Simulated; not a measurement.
# Ta2N (P-3m1): notebook

One crystal, Ta2N, is run at these levels: PBEsol; tasks: band structure.

Everything below comes from runs of the program. Logs are shortened: lines on timing, memory, paths and dates and some standing lists are left out, and cuts for length are marked.

**1. The cell of the first run**

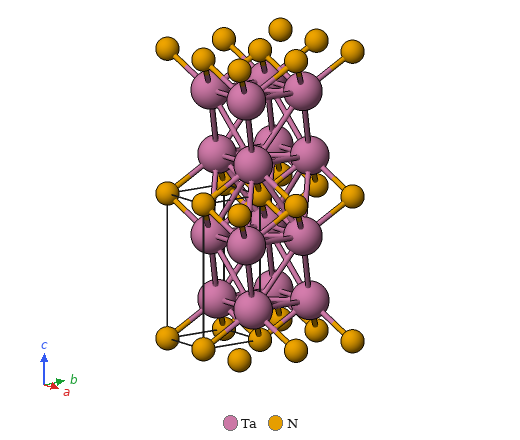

The structure, seen slightly off an axis (tantalum pink, nitrogen amber).

The cell comes from a database or a generator and needn't be the stable form of this composition.

**2. Band structure, PBEsol (strain_xy = 0)**

File input.yaml:

```yaml
crystal:
  lattice:
    - [3.112861506, 0.0, 0.0]
    - [-1.556430753, 2.6958171426, 0.0]
    - [0.0, 0.0, 4.869841]
  atoms:
    - { symbol: Ta, position: [0.3333333333, 0.6666666667, 0.254711] }
    - { symbol: Ta, position: [0.6666666667, 0.3333333333, 0.745289] }
    - { symbol: "N", position: [0.0, 0.0, 0.0] }
kpoints:
  mp_grid: { grid: [10, 10, 6] }
  band_path:
    path:
      - [0.0, 0.0, 0.0]
      - [0.5, 0.0, 0.0]
      - [0.3333333333, 0.3333333333, 0.0]
      - [0.0, 0.0, 0.0]
      - [0.0, 0.0, 0.5]
      - [0.5, 0.0, 0.5]
      - [0.3333333333, 0.3333333333, 0.5]
      - [0.0, 0.0, 0.5]
    npoints: 6
scf:
  occupations: { method: fermi_dirac, width: 0.05 }
hamiltonian:
  xc: pbesol
  pseudopotentials: { kind: all_electron, lapw: { basis_error: 0.002 } }
output:
  forces: true
  stress: true
  eigenvalues: true
```

Potentials or basis: all-electron LAPW, scalar-relativistic.

Launch:

```console
$ dft run input.yaml --threads 2 --pin off --max-ram 8192MiB --backend cpu --events-out ev --progress --plain --runs-dir out
```

Standard output:

```text
Warning: RAYON_NUM_THREADS=2 ignored (pool sized by the plan → 2); use --threads N
LAPW: plane waves up to 9.401 Å⁻¹, error target 2.0e-3 eV per atom; small_component_spin mean_spin; N in spheres of 0.922 Å, 7 of its electrons in bands, Dirac shells []; Ta in spheres of 1.262 Å, 43 of its electrons in bands, Dirac shells [] (how accurate: hamiltonian.pseudopotentials.lapw.basis_error, Limitations)
Engine: dft, x86_64-unknown-linux-gnu
Pseudopotentials: kind: all_electron
Pseudopotential: Ta, LAPW, valence charge 43, lapw/all_electron/scalar/gaussian/Ta, Koelling and Harmon's equation, gaussian nucleus
Pseudopotential: N, LAPW, valence charge 7, lapw/all_electron/scalar/gaussian/N, Koelling and Harmon's equation, gaussian nucleus
Functional definition: PBEsol
  exchange = pbesol_x
  correlation = pbesol_c
Crystal: 3 atoms, lattice volume = 40.866 Å³
Basis set: ecut = 336.6973935365098 eV, 579 PW (Γ), exchange–correlation at level 2
Bands: 56, of which v1, the nominal top of the filled ones, is band 47 counted from 1 (46 counted from 0)
Symmetry: 12 space group operations
Space group: P-3m1 (ITA 164), of the structure as read, at distance tolerance 3.4e-5 Å
k-points: 72 of 600
Non-local potential: Ta, projectors of the file, none
Non-local potential: N, projectors of the file, none
Initial density: superposition of atomic densities (chi_scale 0.1, normalization cell, long waves kept (reshape's long-wave potential 0.08 eV rms))
Initial wavefunctions: plane waves of lowest kinetic energy (no species holds an atomic orbital)
Functional: x = pbesol(κ = 0.804, μ = 0.12345679012345678), c = pbesol(β = 0.046)
iter 1 solved again at ethr=4.30e-3 eV; its pass at ethr=1.00e-1 eV (dr2=4.00e0 eV) is discarded
SCF iter   1: F=—  HF=-850375.736100 eV  |F-HF|=—  |Δ(HF+E_count)|=         —  Δρ=8.94e-2  dr2=4.00e0  ethr=4.30e-3  ⟨swp⟩=2.0  Hψ=24979  notcnv=0
preconditioner: auto → Kerker (q_TF=auto, 3.129 Å⁻¹)  [metal: Δε(μ)=0.018 eV  Ē_g=23.512 eV  σ=0.050 eV  W_gap=0.09  n_scr=22 (ndim 8)  ℏωp=43.1 eV  f_vac=0.000  D(μ)=1.76/eV (n_scr^D=22)]
iter 2 solved again at ethr=2.91e-4 eV; its pass at ethr=4.30e-3 eV (dr2=2.70e-1 eV) is discarded
SCF iter   2: F=—  HF=-850374.257465 eV  |F-HF|=—  |Δ(HF+E_count)|=    1.48e0  Δρ=2.44e-2  dr2=2.70e-1  ethr=2.91e-4  ⟨swp⟩=2.0  Hψ=20118  notcnv=0
SCF iter   3: F=—  HF=-850374.195229 eV  |F-HF|=—  |Δ(HF+E_count)|=   6.22e-2  Δρ=2.49e-2  dr2=3.15e-1  ethr=2.91e-4  ⟨swp⟩=2.0  Hψ=12655  notcnv=0
SCF iter   4: F=—  HF=-850374.179669 eV  |F-HF|=—  |Δ(HF+E_count)|=         —  Δρ=9.33e-3  dr2=4.64e-2  ethr=2.91e-4  ⟨swp⟩=2.0  Hψ=11480  notcnv=0
the basis was enlarged: its passes take 146.5 KiB over the memory plan, 2 of 2 planned eigensolver slots
SCF iter   5: F=—  HF=-850374.131989 eV  |F-HF|=—  |Δ(HF+E_count)|=   4.77e-2  Δρ=3.64e-3  dr2=6.57e-3  ethr=4.99e-5  ⟨swp⟩=2.0  Hψ=12103  notcnv=0
SCF iter   6: F=—  HF=-850374.132269 eV  |F-HF|=—  |Δ(HF+E_count)|=   2.80e-4  Δρ=1.42e-3  dr2=1.02e-3  ethr=7.06e-6  ⟨swp⟩=2.0  Hψ=12089  notcnv=0
SCF iter   7: F=—  HF=-850374.132219 eV  |F-HF|=—  |Δ(HF+E_count)|=   5.07e-5  Δρ=4.74e-4  dr2=1.07e-4  ethr=1.09e-6  ⟨swp⟩=2.0  Hψ=12089  notcnv=0
SCF iter   8: F=—  HF=-850374.132193 eV  |F-HF|=—  |Δ(HF+E_count)|=   2.53e-5  Δρ=9.51e-5  dr2=5.58e-6  ethr=1.15e-7  ⟨swp⟩=2.0  Hψ=12089  notcnv=0
SCF iter   9: F=—  HF=-850374.132192 eV  |F-HF|=—  |Δ(HF+E_count)|=   8.27e-7  Δρ=5.49e-5  dr2=1.72e-6  ethr=6.00e-9  ⟨swp⟩=2.0  Hψ=12089  notcnv=0
SCF iter  10: F=—  HF=-850374.132192 eV  |F-HF|=—  |Δ(HF+E_count)|=   1.75e-7  Δρ=1.52e-5  dr2=1.04e-7  ethr=1.85e-9  ⟨swp⟩=2.2  Hψ=12109  notcnv=0
SCF iter  11: F=-850374.132192 eV  HF=-850374.132192 eV  |F-HF|=1.49e-8  |Δ(HF+E_count)|=   3.46e-7  Δρ=5.06e-6  dr2=9.99e-9  ethr=1.12e-10  ⟨swp⟩=2.0  Hψ=12089  notcnv=0
SCF 1 converged in 11 iterations: F = -850374.132192 eV  dr2 = 9.99e-9
NSCF: frozen V_eff on 43 k-points
SCF converged after 11 iterations
Free energy (F): -850374.132192 eV
Harris-Foulkes:  -850374.132192 eV  (|F-HF|=1.49e-8)
Internal energy: -850374.118505 eV  (E = F + TS)
E sigma→0 (E₀):  -850374.125349 eV
Entropy (-TS):   -0.013687 eV (-4.562 meV/atom)
Fermi energy:    24.877437 eV
--- Per-component energies (eV) ---
  E_band       = -8886.424013
  E_kinetic    = 948981.709446
  E_xc         = -17175.256720
  E_electrostatic = -1782180.571231  (all electrons and nuclei)
  E_smearing   = -0.013687  (= −TS)
  E_closure    = 0.000000  (closes the sum)
  E_atoms      = -850341.811161  (free atoms, spherical and without spin; not in F)
  Σ components = -850374.132192   (vs F -850374.132192, Δ=0.00e0)
  Basis errors (estimates in eV, not in F): energy 7.2e-4 per atom: plane waves 6.6e-4 (3.7e-4 summed), levels above the bands 4.2e-88, relativity 6.3e-8, radial functions 6.2e-5, core shells 6.5e-7; eigenvalues (radial functions only) 8.4e-6; not estimated: angular momenta, meshes, grids; target (lapw.basis_error) 2.0e-3; muffin-tin radii N 0.922 Å, Ta 1.262 Å
--- Forces (eV/Å), atoms counted from 1 ---
  atom   1  Ta     0.00000000     0.00000000    -0.29550695
  atom   2  Ta     0.00000000    -0.00000000     0.29550695
  atom   3  N      0.00000000    -0.00000000     0.00000000
  max |Σ_I F_I| component: 3.70e-17 eV/Å
--- Stress (GPa, compression-positive) ---
       -9.298942       0.000000       0.000000
       -0.000000      -9.298942      -0.000000
        0.000000      -0.000000      -8.607690
  P = ⅓ Tr σ = -9.0685 GPa (-90.685 kbar)
--- Band table (eV; the first three rows and the last of 72) ---
  k-point 0: bands = ["-370.5909", "-370.5909", "-370.5909", "-370.5909", "-370.5819", "-370.5819", "-352.2313", "-192.3699", "-192.3699", "-192.3699", "-192.3699", "-192.3656", "-192.3656", "-192.3656", "-192.3656", "-192.3560", "-192.3560", "-43.6737", "-43.5965", "-10.7171", "-9.9934", "-9.9934", "-9.8669", "-9.8669", "-9.7516", "4.5015", "4.5280", "4.5414", "4.5414", "4.5496", "4.5573", "4.5573", "4.5651", "4.5651", "4.5718", "4.5798", "4.5825", "4.5885", "4.5885", "7.5898", "16.4954", "18.8679", "18.8679", "19.9516", "24.2132", "24.6366", "24.6366", "25.1435", "25.1435", "25.1810", "26.0393", "26.0393", "29.7898", "31.6189", "31.6189", "34.7369"]
  k-point 1: bands = ["-370.5909", "-370.5909", "-370.5909", "-370.5909", "-370.5819", "-370.5819", "-352.2313", "-192.3699", "-192.3699", "-192.3699", "-192.3699", "-192.3656", "-192.3656", "-192.3656", "-192.3656", "-192.3560", "-192.3560", "-43.6686", "-43.6017", "-10.6571", "-9.9853", "-9.9853", "-9.8752", "-9.8752", "-9.8210", "4.4985", "4.5292", "4.5382", "4.5382", "4.5516", "4.5546", "4.5546", "4.5698", "4.5698", "4.5717", "4.5800", "4.5823", "4.5901", "4.5901", "7.6454", "16.3202", "18.8203", "18.8203", "20.3032", "23.7283", "24.3409", "24.3409", "25.4074", "25.4074", "25.6999", "26.5265", "26.5265", "28.8461", "30.9999", "30.9999", "35.6122"]
  k-point 2: bands = ["-370.5909", "-370.5909", "-370.5909", "-370.5909", "-370.5819", "-370.5819", "-352.2313", "-192.3699", "-192.3699", "-192.3699", "-192.3699", "-192.3656", "-192.3656", "-192.3656", "-192.3656", "-192.3560", "-192.3560", "-43.6546", "-43.6158", "-10.4909", "-10.0058", "-9.9633", "-9.9633", "-9.8973", "-9.8973", "4.4938", "4.5298", "4.5344", "4.5344", "4.5486", "4.5486", "4.5574", "4.5701", "4.5794", "4.5794", "4.5805", "4.5818", "4.5909", "4.5909", "7.7592", "16.0098", "18.7309", "18.7309", "21.1484", "23.0068", "23.9180", "23.9180", "26.2885", "26.2885", "26.3516", "27.2232", "27.2232", "27.4350", "29.6252", "29.6252", "35.4672"]
  k-point 71: bands = ["-370.5909", "-370.5909", "-370.5909", "-370.5909", "-370.5819", "-370.5819", "-352.2313", "-192.3699", "-192.3699", "-192.3699", "-192.3699", "-192.3656", "-192.3656", "-192.3656", "-192.3656", "-192.3560", "-192.3560", "-43.5961", "-43.5954", "-10.5405", "-10.5231", "-10.3513", "-10.3155", "-9.9216", "-9.9202", "4.5209", "4.5408", "4.5416", "4.5549", "4.5593", "4.5601", "4.5622", "4.5626", "4.5640", "4.5668", "4.5682", "4.5702", "4.5805", "4.5809", "8.5231", "17.1187", "17.4270", "18.5049", "22.4732", "22.8672", "22.9870", "25.0990", "25.2563", "26.5354", "28.5210", "29.1289", "30.1371", "30.3857", "32.0794", "32.4829", "34.9746"]
```

bands.tsv:

```text
[... 57 lines left out ...]
```

Run time: 30 s. Hardware: 2 threads of AMD EPYC 7R43 (Zen 3), shared host; peak memory 0.61 GiB.

What came out:

* Free energy: -850374.1322 eV
* Pressure: -9.1 GPa
* Largest force: 0.296 eV/Å
* Band gap along the path: none (metal or under the smearing width)

Forces in eV/Å, atoms in the order of the input:
```
Ta   0.000  0.000 -0.296
Ta   0.000  0.000  0.296
N    0.000  0.000  0.000
```

Levels at the corners of the path, in eV from the Fermi level:
| point | band 43 | band 44 | band 45 | band 46 | band 47 | band 48 | band 49 | band 50 | band 51 | band 52 |
| --- | --- | --- | --- | --- | --- | --- | --- | --- | --- | --- |
| Γ | -6.01 | -4.93 | -0.66 | -0.24 | -0.24 | 0.27 | 0.27 | 0.30 | 1.16 | 1.16 |
| M | -6.33 | -4.53 | -2.59 | -1.35 | 1.77 | 1.89 | 3.70 | 3.98 | 4.21 | 4.24 |
| K | -6.18 | -3.34 | -2.70 | -2.70 | 1.27 | 1.27 | 2.94 | 3.44 | 3.44 | 3.75 |
| Γ | -6.01 | -4.93 | -0.66 | -0.24 | -0.24 | 0.27 | 0.27 | 0.30 | 1.16 | 1.16 |
| A | -6.19 | -2.85 | -2.62 | -1.12 | -1.12 | 1.79 | 1.90 | 2.27 | 2.27 | 2.63 |
| L | -6.06 | -3.28 | -2.13 | -2.10 | -0.25 | 0.72 | 3.28 | 3.52 | 4.00 | 4.41 |
| H | -6.35 | -2.43 | -1.90 | -1.90 | 0.62 | 0.77 | 0.77 | 3.98 | 3.98 | 5.48 |
| A | -6.19 | -2.85 | -2.62 | -1.12 | -1.12 | 1.79 | 1.90 | 2.27 | 2.27 | 2.63 |

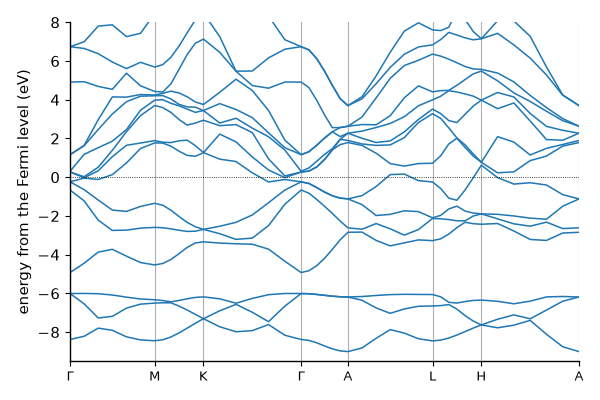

Bands along the path. Deeper bands lie below the picture.

Caveat: spin-orbit coupling is left out, which moves the levels of the heavy elements.

**3. Band structure, PBEsol, 12.55 Å³/atom (strain_xy = -0.04)**

input.yaml: that of step 2 with these lines changed.

```diff
@@ -2,4 +2,4 @@
   lattice:
-    - [3.112861506, 0.0, 0.0]
-    - [-1.556430753, 2.6958171426, 0.0]
+    - [2.9883470458, 0.0, 0.0]
+    - [-1.4941735229, 2.5879844569, 0.0]
     - [0.0, 0.0, 4.869841]
```

Potentials or basis: all-electron LAPW, scalar-relativistic.

Launch:

```console
$ dft run input.yaml --threads 2 --pin off --max-ram 8192MiB --backend cpu --events-out ev --progress --plain --runs-dir out
```

It took 28 s on 2 threads of AMD EPYC 7R43 (Zen 3), shared host; peak memory 0.62 GiB.

The run converged. Its results:

- Free energy: -850374.0543 eV
- Pressure: 16.5 GPa
- Largest force: 0.537 eV/Å
- Band gap along the path: none (metal or under the smearing width)

Caveat: spin-orbit coupling is left out, which moves the levels of the heavy elements.

**4. Band structure, PBEsol, 13.08 Å³/atom (strain_xy = -0.02)**

input.yaml: that of step 3 with these lines changed.

```diff
@@ -2,4 +2,4 @@
   lattice:
-    - [2.9883470458, 0.0, 0.0]
-    - [-1.4941735229, 2.5879844569, 0.0]
+    - [3.0506042759, 0.0, 0.0]
+    - [-1.5253021379, 2.6419007997, 0.0]
     - [0.0, 0.0, 4.869841]
```

Launch:

```console
$ dft run input.yaml --threads 2 --pin off --max-ram 8192MiB --backend cpu --events-out ev --progress --plain --runs-dir out
```

Wall time 32 s (2 threads of AMD EPYC 7R43 (Zen 3), shared host); peak memory 0.62 GiB.

It converged, with:

```
Free energy             : -850374.1646 eV
Pressure                : 2.4 GPa
Largest force           : 0.083 eV/Å
Band gap along the path : none (metal or under the smearing width)
```

Caveat: spin-orbit coupling is left out, which moves the levels of the heavy elements.
